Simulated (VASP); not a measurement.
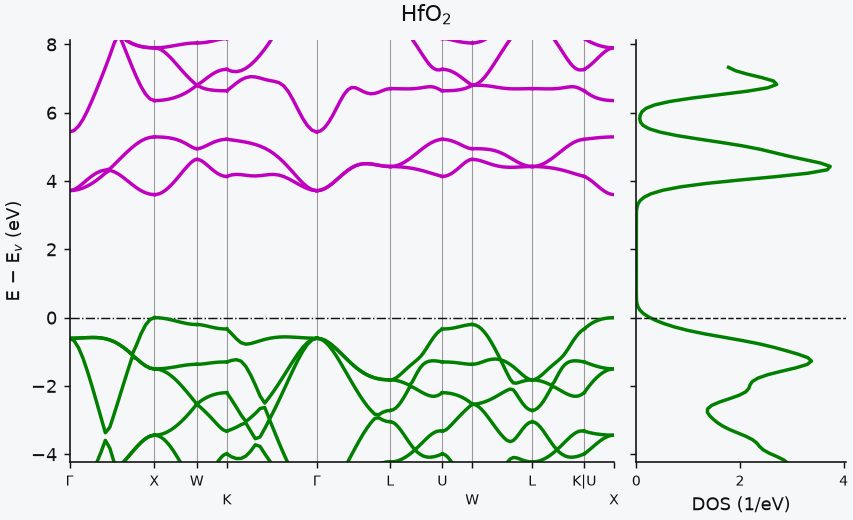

Band structure and density of states. Energies are counted from the top of the valence band. The DOS curve is built from the levels of the k mesh with Gaussians 0.55 eV wide, which also blur the band edges; ripples of that width can come from the mesh.

What lattice type does the k path imply?

Answer. A face-centred cubic lattice: the path Γ–X–W–K–Γ–L–U–W–L–K|U–X runs through the special points of its Brillouin zone.

System: fluorite-type HfO₂, space group Fm-3m (No. 225), 3 atoms in the primitive cell.

```
Hf O
1.0
     0.00000    2.55750    2.55750
     2.55750    0.00000    2.55750
     2.55750    2.55750    0.00000
Hf O
1 2
Direct
  0.00000 0.00000 0.00000
  0.75000 0.75000 0.75000
  0.25000 0.25000 0.25000
```

Computed with VASP 6.6.1: PBEsol, VASP PAW PBE potentials, release 64 (Hf_pv, O), no spin polarisation, no spin-orbit coupling, 10×10×10 k mesh, 520 eV cutoff.

Read off the fundamental gap and say whether it is direct.

Answer. The material is gapped. The gap along this path is 3.60 eV and direct: both edges lie at X.

How many bands meet at the valence-band top?

Answer. The top valence level at X is a single band, not degenerate (spin aside).

How much do the top valence band and the lowest conduction band disperse along the path?

Answer. The top valence band spans 1.8 eV and the lowest conduction band 1.0 eV.

What are the direct gaps at X, K and W?

Answer. The direct gaps are 3.60 eV at X, 4.47 eV at K and 4.83 eV at W.

The PAW data sets were made with another functional. Spin-orbit coupling is left out, which matters for Hf. LDA, GGA and most meta-GGA functionals understate gaps. The usual form of HfO2 is monoclinic (baddeleyite).

Cost: the PBEsol band structure behind this (3 atoms in its input) took 36 s of wall time on one MPI rank of Intel Xeon 6975P-C (Granite Rapids). The command was `mpirun -np 1 vasp_std > vasp.out`. The host was shared with other jobs, which can slow a run.
